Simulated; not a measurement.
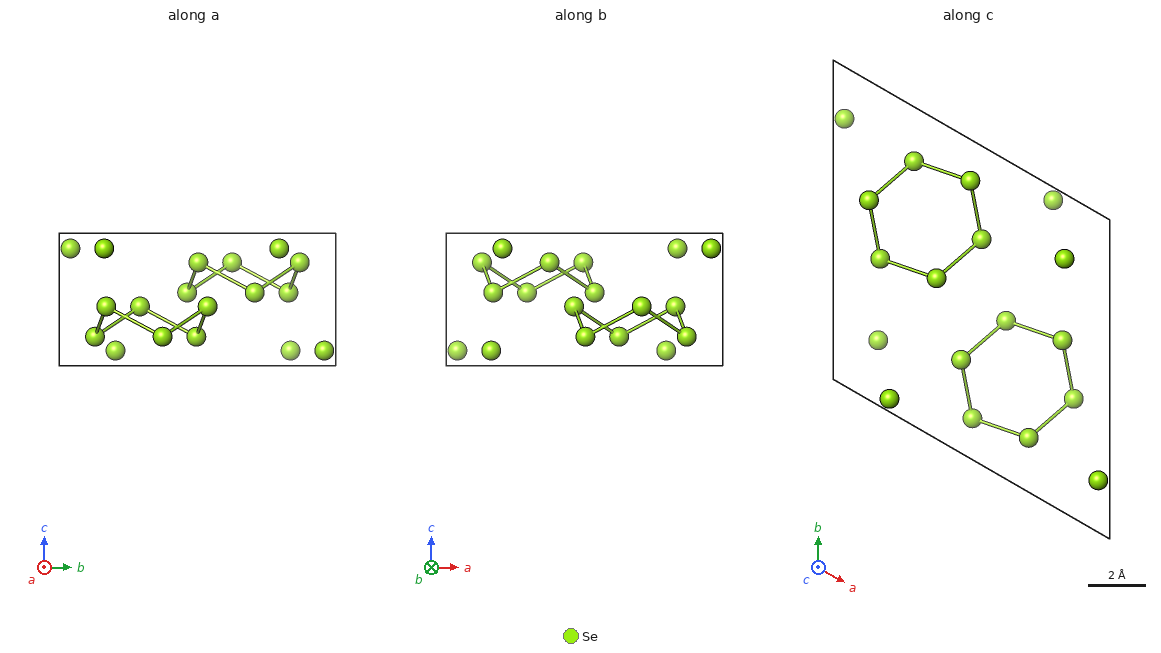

The crystal in a ball-and-stick representation, seen along the a axis, along the b axis and along the c axis. The edges of the conventional unit cell are marked.

Cell: a = 11.31 Å, b = 11.31 Å, c = 4.69 Å, α = 90.00°, β = 90.00°, γ = 120.00°.

Bonds are drawn for Se–Se up to 2.78 Å (cut-off distances).

> How many atoms are there in one cell?

18 (selenium), counting shared atoms by their share.

> State the space group and its number.

R-3 (No. 148), with Se on 18f.

> Which atoms are bonded to Se?

Each Se has two Se in a bent arrangement at about 2.4 Å.

> How do the bonded atoms link up through the crystal?

The bonds build separate Se6 groups.

It goes back to a structure based on an entry of the Crystallography Open Database. It was relaxed at fixed volume with the program, DFT r2SCAN, scalar-relativistic, plane waves, PAW.

Run time: the r2SCAN fixed-volume relaxation behind this (6 atoms in its input) needed 2.6 min on one thread of Intel Xeon Platinum 8375C (Ice Lake), with a peak memory of 1.2 GiB. The host was shared with other jobs. The program was a development build.
